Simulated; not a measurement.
A structure file:

```
Pr P
1.0
     5.86000    0.00000    0.00000
     0.00000    5.86000    0.00000
     0.00000    0.00000    5.86000
Pr P
4 4
Direct
  0.00000 0.00000 0.00000
  0.00000 0.50000 0.50000
  0.50000 0.00000 0.50000
  0.50000 0.50000 0.00000
  0.50000 0.00000 0.00000
  0.50000 0.50000 0.50000
  0.00000 0.00000 0.50000
  0.00000 0.50000 0.00000
```

Work out the structure from the coordinates.

The solid is PrP. The symmetry is that of Fm-3m (No. 225), on a face-centred cubic lattice. Type of structure: rock salt (NaCl type). There are 8 atoms in the cell: 4 Pr, 4 P. Pr is coordinated by six P in an octahedral arrangement at 2.93 Å. About every P there are six Pr in an octahedral arrangement at 2.93 Å. The bonds build a three-dimensional framework.

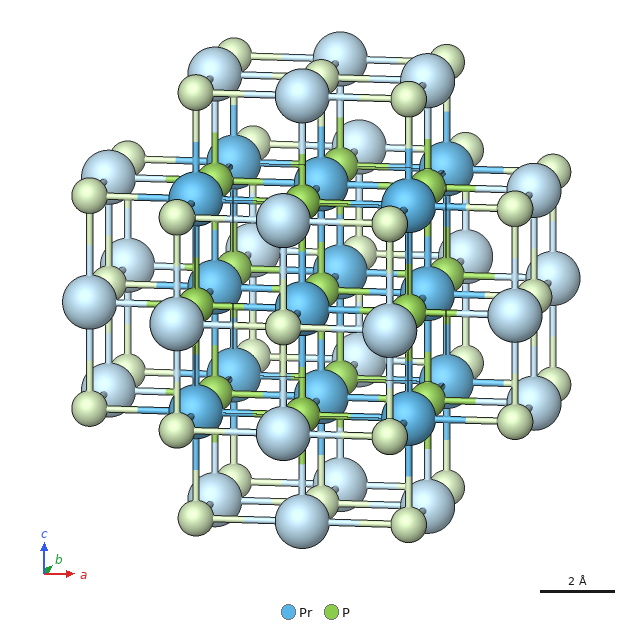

We look at a ball-and-stick model of the crystal slightly off an axis. Atoms at the boundary of the conventional unit cell (the box) are drawn once for each face, edge or corner they touch. Atoms of adjacent cells appear where they bond to atoms in the box, in fainter colours.

It goes back to a structure as deposited in the Crystallography Open Database. Earlier steps of the study may have refined or changed the cell and positions. An electronic-structure calculation with the program was run on it.

The run behind this (4 atoms in its input) took 1.7 min of wall time on 2 threads of Intel Xeon Platinum 8259CL (Skylake/Cascade Lake), with a peak memory of 0.79 GiB. Command: `dft run input.yaml --threads 2 --pin off --max-ram 5120MiB --backend cpu --events-out ev --progress --plain --runs-dir out`. The host was shared, and the program was a development build.
